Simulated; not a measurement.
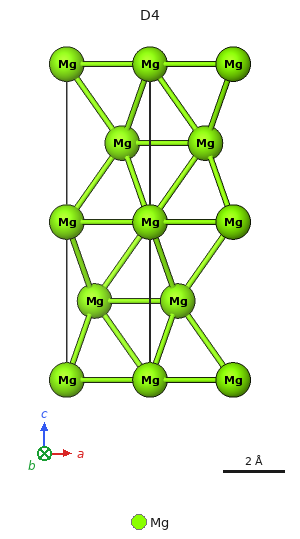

Crystalline Mg (set up in P6_3/mmc), relaxed (cell and atoms) with several dispersion corrections. The picture shows the result with D4. The picture is a ball-and-stick view of the cell of the calculation, repeated 2 × 1 × 1 with one cell outlined, seen along the b axis.

Computed with an electronic-structure code: r2SCAN, built-in PAW. (plane-wave cutoff 500 eV; k-point mesh 10 × 10 × 3; occupations fermi-dirac; smearing width 0.05 eV; no spin polarisation; cell and atoms relaxed; force threshold 0.01 eV/Å)

```json
{"dispersion correction": "D4", "volume (Å³/atom)": "22.606", "a (Å)": "3.167", "c (Å)": "10.410"}
{"dispersion correction": "none", "volume (Å³/atom)": "22.722", "a (Å)": "3.171", "c (Å)": "10.439"}
{"dispersion correction": "rVV10", "volume (Å³/atom)": "22.608", "a (Å)": "3.167", "c (Å)": "10.410"}
{"dispersion correction": "D3(BJ)", "volume (Å³/atom)": "22.122", "a (Å)": "3.147", "c (Å)": "10.319"}
{"dispersion correction": "D3(BJ)-ATM", "volume (Å³/atom)": "?", "a (Å)": "?", "c (Å)": "?"}
```

Q: Fill in the missing row.

A: With D3(BJ)-ATM the volume falls between D3(BJ) (22.122) and D4 (22.606). The calculation gives 22.269 Å³/atom (a = 3.151 Å, c = 10.358 Å). In order of volume: D3(BJ) < D3(BJ)-ATM < D4 ≈ rVV10 < none; the spread is 2.7 %.

Whether another phase lies lower wasn't checked.

Time and hardware: 5 timed runs behind this (inputs of 4 atoms) took 22 to 36 s of wall time each (median 24 s), on 2 threads of Arm Neoverse V1. Of these: r2SCAN+D3(BJ) cell relaxation, 22 s; r2SCAN+D4 cell relaxation, 22 s; r2SCAN cell relaxation, 27 s. The times give a sense of scale, and aren't a controlled comparison. The hosts were shared, so the times are rough. The program was a development build.
